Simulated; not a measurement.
Cl

The calculation's input:

```
crystal:
  lattice:
    - [3.12, -2.24, 0.0]
    - [3.12, 2.24, 0.0]
    - [0.0, 0.0, 8.26]
  atoms:
    - { symbol: Cl, position: [0.13, 0.87, 0.1] }
    - { symbol: Cl, position: [0.63, 0.37, 0.4] }
    - { symbol: Cl, position: [0.87, 0.13, 0.9] }
    - { symbol: Cl, position: [0.37, 0.63, 0.6] }
basis:
  ecutwfc: 420
kpoints:
  mp_grid: { grid: [8, 8, 4] }
hamiltonian:
  xc: pbesol
scf:
  occupations: { method: gaussian, width: 0.02 }
output:
  forces: true
  stress: true
  eigenvalues: true
  write_density: true
  write_potential: true
  elf: true
  volumetric_format: npy
relax:
  adjacent_minimum: "off"
  f_tol: 0.005
  max_steps: 80
  cell: { stress_tol: 0.05 }
```

Command:

```sh
dft run input.yaml --threads 4 --pin off --max-ram 9216MiB --backend cpu --events-out ev --progress --plain --runs-dir out
```

Below, planes, directions and counts refer to the conventional cell (a = 6.88 Å, b = 3.88 Å, c = 8.01 Å, α = 90.00°, β = 90.00°, γ = 90.00°).

The fields are those of the relaxed geometry.

Space group Cmce.

Computed with DFT PBEsol, scalar-relativistic, plane waves, PAW.

Question: Predict the valence pseudo-density and electron localisation function between the atoms.

Answer: Cl–Cl (2.03 Å): ρ is about 1 e/Å³ halfway; the ELF peaks at about 0.70 between the atoms.

Question: Does the calculation make it a metal, or give it a gap?

Answer: It is gapped, with a Kohn–Sham gap of 2.0 eV at the computed k-points (the band edges may lie off the mesh, which would make the gap smaller).

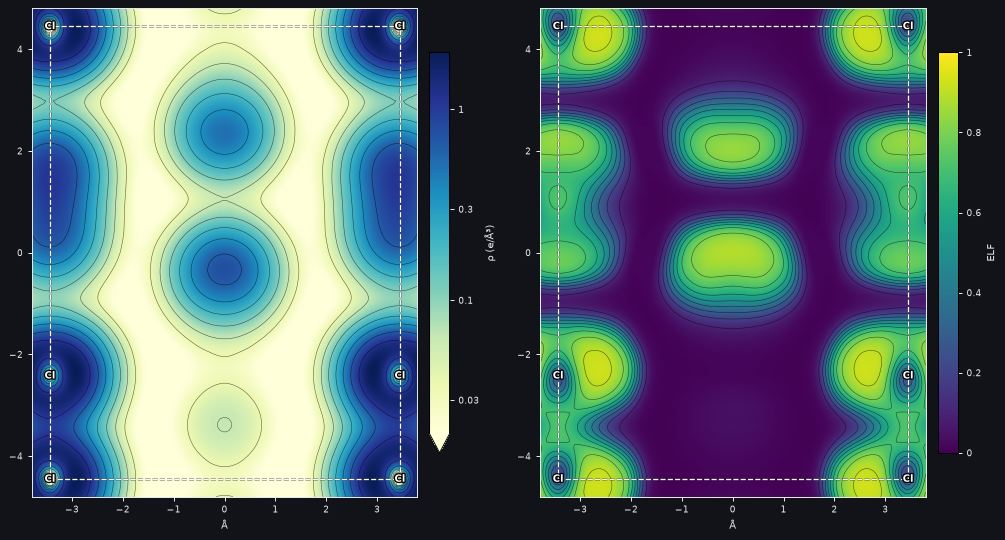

Computed valence pseudo-density and electron localisation function on the (011̄) plane of the conventional cell, in this order. Atoms just off the plane (Cl, 0.8 Å away) can leave unmarked features too.

In a PAW calculation such maps are meaningful between the atoms, not at the nuclei.
